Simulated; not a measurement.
Input file:

```
crystal:
  lattice:
    - [-3.0360506351, 3.0360506351, 3.0360506351]
    - [3.0360506351, -3.0360506351, 3.0360506351]
    - [3.0360506351, 3.0360506351, -3.0360506351]
  atoms:
    - { symbol: Hg, position: [0.5, 0.5, 0.5] }
    - { symbol: Hg, position: [0.5, 0.0, 0.0] }
    - { symbol: Hg, position: [0.0, 0.0, 0.5] }
    - { symbol: Hg, position: [0.0, 0.5, 0.0] }
    - { symbol: Pt, position: [0.0, 0.0, 0.0] }
basis:
  ecutwfc: 500
kpoints:
  mp_grid: { grid: [8, 8, 8] }
hamiltonian:
  xc: r2scan
scf:
  occupations: { method: gaussian, width: 0.1 }
output:
  forces: true
  stress: true
  eigenvalues: true
  write_density: true
  write_potential: true
  elf: true
  volumetric_format: npy
relax:
  adjacent_minimum: "off"
  f_tol: 0.008
  max_steps: 50
  cell: { stress_tol: 0.08, p_target: 10.0 }
```

Run with:

```sh
dft run input.yaml --threads 1 --pin off --max-ram 2560MiB --backend cpu --events-out ev --progress --plain --runs-dir out
```

Below, planes, directions and counts refer to the conventional cell (a = 6.08 Å, b = 6.08 Å, c = 6.08 Å, α = 90.00°, β = 90.00°, γ = 90.00°).

Space group Im-3m; computed pressure about 10 GPa in this cell.

Level of theory: DFT r2SCAN, scalar-relativistic, plane waves, PAW.

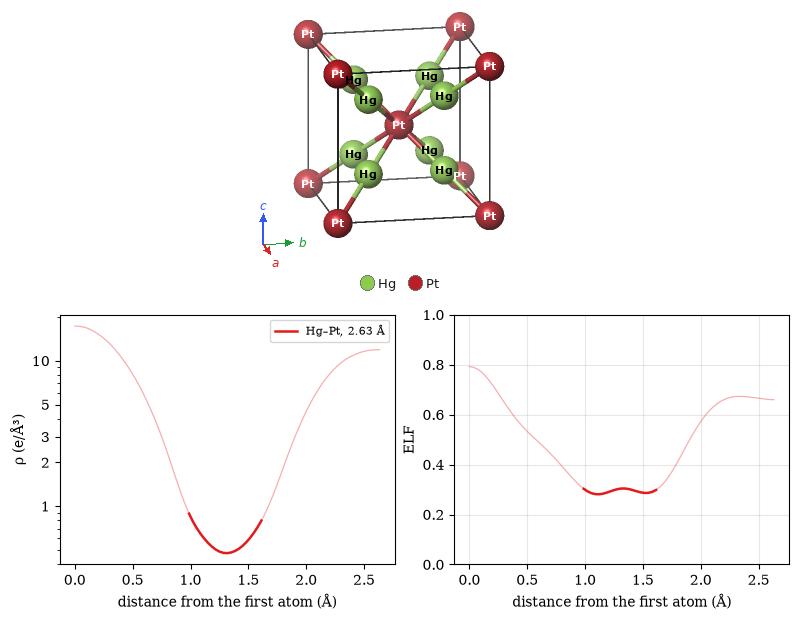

Hg4Pt. Valence pseudo-density and ELF along straight lines between neighbouring atoms. Thin, pale parts lie inside the atomic spheres. The structure is drawn too.

The density is the valence pseudo-density of a PAW calculation; it isn't the true density close to the nuclei.

### What can be read from the curves?

Hg–Pt (2.63 Å): ρ is about 0.48 e/Å³ halfway; the ELF is about 0.30 at the midpoint (no shared electron pair shows on this line).

Timing: the run behind this (5 atoms in its input) took 98 s on one thread of Arm Neoverse V1, with a peak memory of 0.76 GiB. The host was shared, so the time is rough. The program was a development build.
